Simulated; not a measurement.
ZrSiO4

```cif
data_structure
_symmetry_space_group_name_H-M 'P 1'
_symmetry_Int_Tables_number 1
_cell_length_a 4.7848
_cell_length_b 4.7848
_cell_length_c 10.6229
_cell_angle_alpha 90.000
_cell_angle_beta 90.000
_cell_angle_gamma 90.000
_cell_volume 243.21
loop_
_atom_site_label
_atom_site_type_symbol
_atom_site_fract_x
_atom_site_fract_y
_atom_site_fract_z
_atom_site_occupancy
Zr1 Zr 0.00000 0.00000 0.50000 1
Zr2 Zr 0.50000 0.50000 0.00000 1
Zr3 Zr 0.50000 0.00000 0.25000 1
Zr4 Zr 0.00000 0.50000 0.75000 1
Si1 Si 0.00000 0.00000 0.00000 1
Si2 Si 0.50000 0.50000 0.50000 1
Si3 Si 0.00000 0.50000 0.25000 1
Si4 Si 0.50000 0.00000 0.75000 1
O1 O 0.28000 0.14000 0.07000 1
O2 O 0.78000 0.64000 0.57000 1
O3 O 0.36000 0.28000 0.82000 1
O4 O 0.86000 0.78000 0.32000 1
O5 O 0.22000 0.36000 0.57000 1
O6 O 0.72000 0.86000 0.07000 1
O7 O 0.14000 0.22000 0.32000 1
O8 O 0.64000 0.72000 0.82000 1
O9 O 0.72000 0.36000 0.18000 1
O10 O 0.22000 0.86000 0.68000 1
O11 O 0.64000 0.22000 0.43000 1
O12 O 0.14000 0.72000 0.93000 1
O13 O 0.28000 0.64000 0.18000 1
O14 O 0.78000 0.14000 0.68000 1
O15 O 0.36000 0.78000 0.43000 1
O16 O 0.86000 0.28000 0.93000 1
```

Space group I4₁/a; not relaxed (largest force 1.4 eV/Å); computed pressure about −5 GPa in this cell.

Level of theory: DFT, PAW plane waves, r2SCAN.

The density is the valence pseudo-density of a PAW calculation; it isn't the true density close to the nuclei.

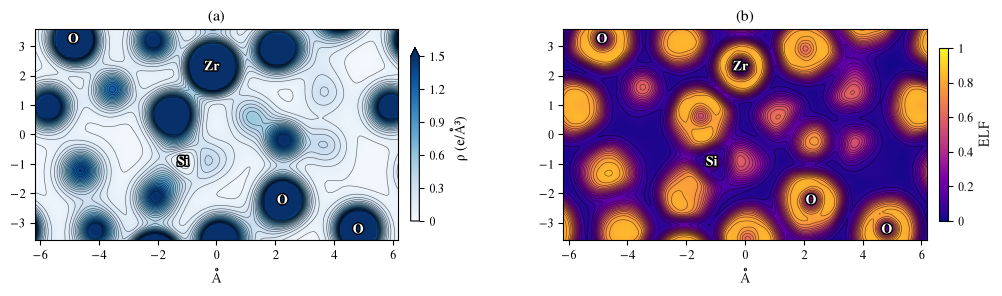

Figure 1. (a) valence electron density; (b) ELF on the (111) plane of the conventional cell.

> Interpret the plot.

- Atoms in the plane: Zr, Si and O.
- Atoms just off the plane (Zr, 0.8 Å away, Si, 0.8 Å away and O, 0.3 Å away) can leave unmarked features too.
- Between the atoms the lowest density in this plane is 0.03 e/Å³.
- The features right at Zr lie inside the PAW spheres, where the map follows smoothed inner orbitals and isn't to be read closely.

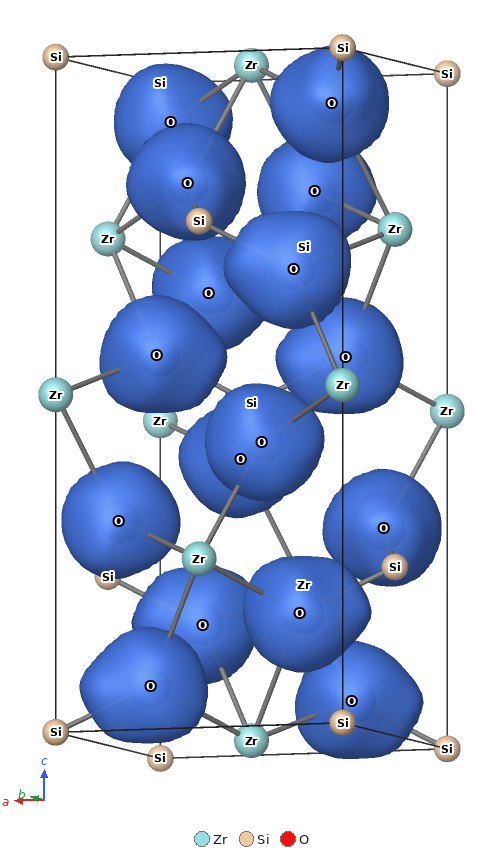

Figure 2. Isosurface of the electron localisation function at 0.65 (blue), seen at an oblique angle. Core shells and regions of very low density are left out. Sticks mark near contacts.

> Describe the localisation domains.

At this value the surface marks out 16 regions on O in which the atom's valence shell and bonds are merged, counted in one cell of 24 atoms. Regions shared between cells count once. Profiles from the grid: Si–O (1.67 Å): the ELF peaks at about 0.85 between the atoms; a polar covalent bond. Zr–O (2.15 Å): the ELF peaks at about 0.85 in the valence shell of O, 0.6 Å from its nucleus, and drops to about 0.20 between the two atoms; no localised pair shows between them.

> What Bader charges does the calculation give?

Electrons move from Zr and Si towards O. Bader charges: Zr +2.76, Si +3.29 and O −1.51 e.

> Does the calculation give a band gap?

It is gapped, with a Kohn–Sham gap of 4.5 eV at the computed k-points, an upper bound to the gap of this method.

Run time: the run behind this (12 atoms in its input) took 2.6 min of wall time on one thread (processor not recorded). Launch command: `dft run input.yaml --threads 1 --pin off --max-ram 2560MiB --backend cpu --events-out ev --progress --plain --runs-dir out`. The program was a development build.
